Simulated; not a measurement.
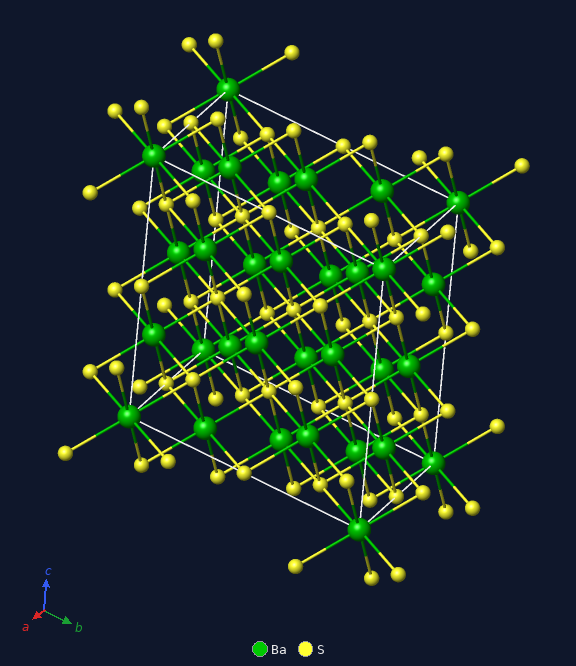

Ball-and-stick representation of a periodic structure, projected slightly off an axis. The unit cell is outlined; an atom on or near a face, edge or corner is repeated at each equivalent position. Some atoms of the next cells are drawn as well.

The composition is BaS.

### What are the neighbours of Ba?

Six S in an octahedral arrangement.

### Which atoms are bonded to S?

Six Ba in an octahedral arrangement.

### In how many dimensions do the bonds extend?

The bonds build a three-dimensional framework.

Origin of the cell: a structure listed in the Materials Project. The atoms were relaxed in a fixed cell with DFT PBE, scalar-relativistic, plane waves, PAW.

The PBE relaxation behind this (32 atoms in its input) took 70 s (wall time) on 8 threads of Arm Neoverse V2, with a peak memory of 3.1 GiB. The host was shared, and the program was a development build.
